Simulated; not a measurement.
# Mending a geometry relaxation on SnO2

System: SnO2 (6 atoms in the cell).
Method of run 1: DFT, PBE, plane waves, PAW, no spin polarisation.

The structure derives from a Materials Project entry. The run did not end well. Text and figures count atoms from 1; the logs count them from 0 in places.

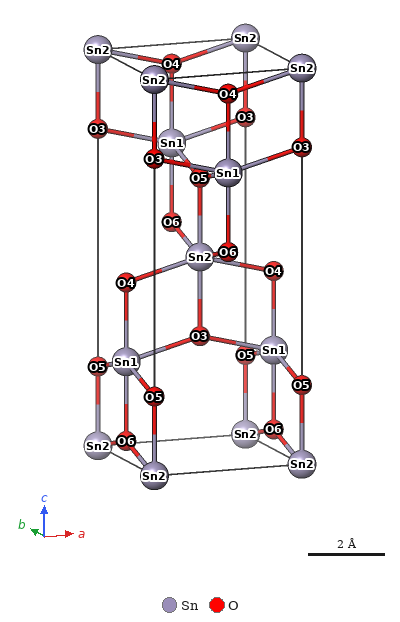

The structure as given in the input (ball-and-stick view of the cell 2 times as large as that of the calculation, set on its symmetry axes, seen slightly off an axis; atoms are numbered from 1 in the order of the input). Near neighbours in the crystal (not all of them lie inside the picture): Sn has 6 O at 2.14 to 2.16 Å; O has 3 Sn at 2.14 to 2.16 Å.

## Input file, run 1
```yaml
crystal:
  lattice:
    - [-2.0901965341, 2.0901965341, 5.3555203199]
    - [2.0901965341, -2.0901965341, 5.3555203199]
    - [2.0901965341, 2.0901965341, -5.3555203199]
  atoms:
    - { symbol: Sn, position: [0.75, 0.25, 0.5] }
    - { symbol: Sn, position: [0.0, 0.0, 0.0] }
    - { symbol: O, position: [0.8000571187, 0.8000571187, 0.0] }
    - { symbol: O, position: [0.9499428813, 0.4499428813, 0.5] }
    - { symbol: O, position: [0.1999428813, 0.1999428813, 0.0] }
    - { symbol: O, position: [0.5500571187, 0.0500571187, 0.5] }
basis:
  ecutwfc: 420
kpoints:
  mp_grid: { grid: [10, 10, 10] }
hamiltonian:
  xc: pbe
scf:
  occupations: { method: gaussian, width: 0.02 }
  max_iter: 3
output:
  forces: true
  eigenvalues: true
  stress: true
relax:
  adjacent_minimum: "off"
  f_tol: 0.01
  max_steps: 30
  cell: { stress_tol: 0.1, fix: [volume] }
```

Launched with:
```bash
dft run input.yaml --threads 1 --pin off --max-ram 2560MiB --backend cpu --events-out ev --progress --plain --runs-dir out
```

Hardware: 1 thread of Arm Neoverse V1, 24 GiB of memory available, shared host.

## Output, shortened to warnings, some set-up lines, iterations and results (run 1)
```
Error: did not converge after 3 iterations: dr2 = 7.11e-5 (threshold 1.00e-7), under the density mixer `msr1`, which `scf.mixing.algorithm: auto` chose by the deck's other keys (type `scf.mixing.algorithm: msr1` to keep it); raise `scf.max_iter`, which need not help a stalled SCF, or adjust the mixing (`scf.mixing`) or, under a smearing, its width (`scf.occupations.width`, in either direction: …
Basis set: ecut = 420 eV, 1781 PW (Γ), FFT grids on a1+a3, a2+a3, a3, exchange–correlation on 60×60×90 points (8 copies of the dense FFT grid, shifted against one another)
Symmetry: 16 space group operations
k-points: 102 of 1000
Initial density: superposition of atomic densities (neutral atoms: chi_scale 0, normalization atom), corrected by the library's trained network
[...]
SCF iter   1: F=—  HF=-14317.317275 eV  |F-HF|=—  |Δ(HF+E_count)|=         —  Δρ=1.89e-3  dr2=1.50e-3  ethr=1.77e-3  ⟨swp⟩=4.8  Hψ=32107  notcnv=0
SCF iter   2: F=—  HF=-14317.318091 eV  |F-HF|=—  |Δ(HF+E_count)|=   8.16e-4  Δρ=9.50e-4  dr2=3.38e-4  ethr=2.88e-6  ⟨swp⟩=3.7  Hψ=15925  notcnv=0
SCF iter   3: F=—  HF=-14317.318499 eV  |F-HF|=—  |Δ(HF+E_count)|=   4.08e-4  Δρ=3.21e-4  dr2=7.11e-5  ethr=6.50e-7  ⟨swp⟩=3.3  Hψ=15323  notcnv=0
Error: did not converge after 3 iterations: dr2 = 7.11e-5 (threshold 1.00e-7), under the density mixer `msr1`, which `scf.mixing.algorithm: auto` chose by the deck's other keys (type `scf.mixing.algorithm: msr1` to keep it); raise `scf.max_iter`, which need not help a stalled SCF, or adjust the …
```

Question: What went wrong, and how is the input to be mended?

Answer: The input was spoiled on purpose: too few SCF iterations. The cap is below what the field needs. The run did not converge: “did not converge after 3 iterations: dr2 = 7.11e-5 (threshold 1.00e-7), under the density mixer `msr1`, which `scf.mixing.algorithm: auto` chose by the deck's other keys (type `scf.mixing.algorithm: msr1` to keep it) …” Its last values are not results. Likely cause: The residual was still falling when the limit of 3 iterations cut the run off.

A run of the same system that converges differs from this input as follows (lines with − go, lines with + come):
```diff
-  max_iter: 3
```

## Output, shortened to warnings, some set-up lines, iterations and results (run 2)
```
Basis set: ecut = 420 eV, 1781 PW (Γ), FFT grids on a1+a3, a2+a3, a3, exchange–correlation on 60×60×90 points (8 copies of the dense FFT grid, shifted against one another)
Symmetry: 16 space group operations
k-points: 102 of 1000
Initial density: superposition of atomic densities (neutral atoms: chi_scale 0, normalization atom), corrected by the library's trained network
[...]
SCF iter   1: F=—  HF=-14317.317510 eV  |F-HF|=—  |Δ(HF+E_count)|=         —  Δρ=1.92e-3  dr2=1.46e-3  ethr=1.77e-3  ⟨swp⟩=6.1  Hψ=14636  notcnv=0  defer=1
SCF iter   2: F=—  HF=-14317.318090 eV  |F-HF|=—  |Δ(HF+E_count)|=   5.79e-4  Δρ=9.07e-4  dr2=3.11e-4  ethr=2.81e-6  ⟨swp⟩=2.1  Hψ=7162  notcnv=0  defer=164
SCF iter   3: F=—  HF=-14317.318505 eV  |F-HF|=—  |Δ(HF+E_count)|=   4.15e-4  Δρ=2.07e-4  dr2=2.17e-5  ethr=5.99e-7  ⟨swp⟩=2.0  Hψ=4770  notcnv=0  defer=164
SCF iter   4: F=—  HF=-14317.318514 eV  |F-HF|=—  |Δ(HF+E_count)|=   9.16e-6  Δρ=5.19e-5  dr2=1.56e-6  ethr=4.18e-8  ⟨swp⟩=2.8  Hψ=5722  notcnv=0  defer=164
SCF iter   5: F=—  HF=-14317.318517 eV  |F-HF|=—  |Δ(HF+E_count)|=   2.56e-6  Δρ=3.54e-5  dr2=9.47e-7  ethr=3.00e-9  ⟨swp⟩=2.0  Hψ=5724  notcnv=0  defer=164
[... 24 lines ...]
SCF iter   3: F=—  HF=-14317.325481 eV  |F-HF|=—  |Δ(HF+E_count)|=   1.66e-7  Δρ=6.56e-6  dr2=3.12e-8  ethr=1.31e-10  ⟨swp⟩=2.0  Hψ=4896  notcnv=0
SCF iter   4: F=—  HF=-14317.325481 eV  |F-HF|=—  |Δ(HF+E_count)|=  5.68e-10  Δρ=1.62e-6  dr2=1.08e-9  ethr=5.99e-11  ⟨swp⟩=2.0  Hψ=4380  notcnv=0
SCF iter   5: F=-14317.325481 eV  HF=-14317.325481 eV  |F-HF|=1.38e-10  |Δ(HF+E_count)|=   1.82e-9  Δρ=5.09e-7  dr2=2.06e-10  ethr=1.00e-12  ⟨swp⟩=5.7  Hψ=12205  notcnv=0
SCF 5 converged in 5 iterations: F = -14317.325481 eV  dr2 = 2.06e-10
relax step   5: F+E_penalty+E_count = -14317.32548113 eV  Δ(F+E_penalty+E_count) = -8.175e-5 eV  max|allowed force component| = 3.343e-3 eV/Å  Δτ_max = 0.0000 Å  P = -10.428 …
basis re-selected at this cell: Δ(F+E_penalty+E_count) = -8.175e-5 eV, ΔP = +0.002 GPa vs the last step (what re-selecting the basis moved, of the pressure what is left beyond the Pulay correction that the steps carried, after the strain that the cell walked since its last selection, with what the …
SCF converged after 5 iterations
Free energy (F): -14317.325481 eV
Harris-Foulkes:  -14317.325481 eV  (|F-HF|=1.38e-10)
Internal energy: -14317.325481 eV  (E = F + TS)
E sigma→0 (E₀):  -14317.325481 eV
Fermi energy:    5.659705 eV
--- Per-component energies (eV) ---
  E_band       = -304.023154
  E_kinetic    = 1067.445190
  E_local      = -3841.112187  (includes V_loc(G=0)·N_el)
  E_nonlocal   = 132.431415
  E_hartree    = 1889.747903
  E_xc         = -1050.736541
  E_vxc        = -557.973656  (∫ρ·V_xc dr)
  E_paw        = -8924.677274  (= ΣΔE_a)
  E_vpaw       = -884.319180  (= ΣTr[D̂ρ^β])
  E_aug_tail   = 0.009672  (compensation charges beyond the density's cutoff)
  E_ewald      = -3590.433658
  E_smearing   = -0.000000  (= −TS)
  E_closure    = 0.000000  (closes the sum)
  Σ components = -14317.325481   (vs F -14317.325481, Δ=0.00e0)
--- Forces (eV/Å), atoms counted from 1 ---
  atom   1  Sn     0.00000000    -0.00000000     0.00000000
  atom   2  Sn     0.00000000     0.00000000     0.00000000
  atom   3  O      0.00000000     0.00000000     0.00334284
  atom   4  O      0.00000000     0.00000000    -0.00334284
  atom   5  O      0.00000000    -0.00000000    -0.00334284
  atom   6  O      0.00000000    -0.00000000     0.00334284
  max |Σ_I F_I| component: 5.20e-18 eV/Å
--- Stress (GPa, compression-positive) ---
      -10.391347      -0.000000       0.000000
       -0.000000     -10.391347      -0.000000
       -0.000000      -0.000000     -10.500869
  P = ⅓ Tr σ = -10.4279 GPa (-104.279 kbar)
--- Relaxed structure (4 steps of the walk, 4 accepted, 1 SCFs on fresh bases) ---
  F+E_penalty+E_count = -14317.32548113 eV   max|allowed force component| = 3.343e-3 eV/Å   (the final SCF, on the basis selected at the relaxed cell)
  cell:  # Å, volume = 93.5914 Å³
    - [-2.093093605064197, 2.093093605064197, 5.340705325552839]
    - [2.093093605064197, -2.093093605064197, 5.340705325552839]
    - [2.093093605064197, 2.093093605064197, -5.340705325552839]
  atoms:
[...]
```

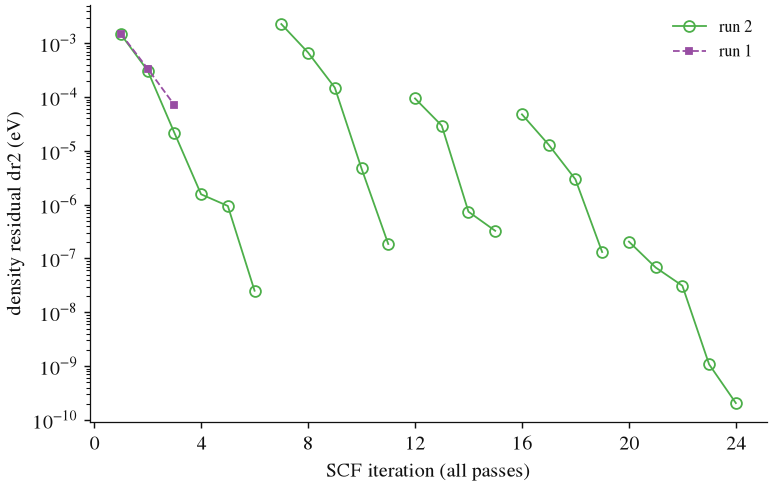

Convergence of the two runs: density residual dr2 against the SCF iteration. A break in a curve parts two SCF passes. Run 2 takes 24 iterations in all, and run 1 stops after 3.

## The two runs side by side

```csv
quantity,run 1,run 2
outcome,not converged,converged
free energy per atom (eV),–,−2386.2209
gap on the mesh (eV),–,0.61
pressure (GPa),–,−10.43
volume per atom (Å³),–,15.60
largest force (eV/Å),–,0.003
SCF iterations,–,24
irreducible k-points,–,102
wall time (shared host),18 s,89 s
```

Notes on run 2: The cell is under a tension of 10.4 GPa at this level, so it is not at its equilibrium volume.
